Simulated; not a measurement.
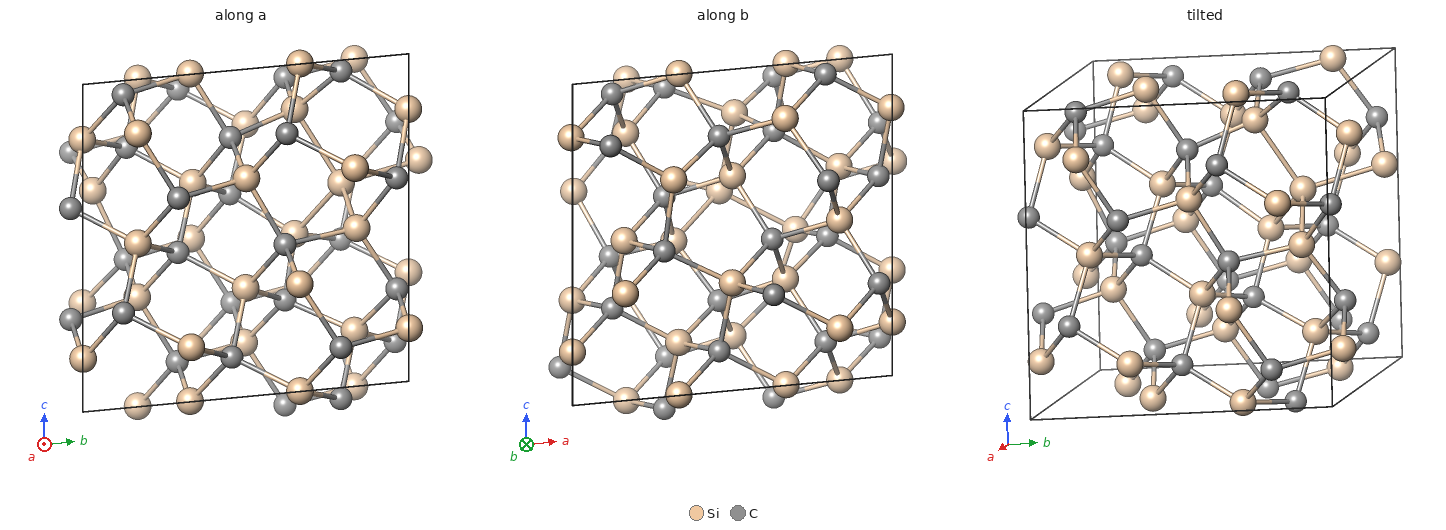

The crystal in a ball-and-stick representation, seen along the a axis, along the b axis and slightly off an axis. The frame is the simulation cell; atoms at its boundary are shown with their periodic copies.

Cell dimensions are a = 8.00 Å, b = 8.00 Å, c = 8.00 Å, α = 84.05°, β = 84.05°, γ = 84.05°.

The composition is Si$_{25}$C$_{23}$.

### What lattice type does the structure have?

Rhombohedral (trigonal R) lattice; the crystal system is trigonal.

### What is the coordination of C?

Four Si in a tetrahedral arrangement at about 1.9 Å.

### Describe the bonded network.

The bonds build a three-dimensional framework.

Provenance: a structure listed in the Materials Project, repeated into a supercell with a point defect put in. The atoms were relaxed in a fixed cell with the program, DFT PBE, scalar-relativistic, plane waves, PAW.

A run of the PBE relaxation behind this (48 atoms in its input) needed 50 s (wall time) on 4 threads of Arm Neoverse V1, with a peak memory of 1.6 GiB. The host was shared, so the time is rough. The program was a development build.
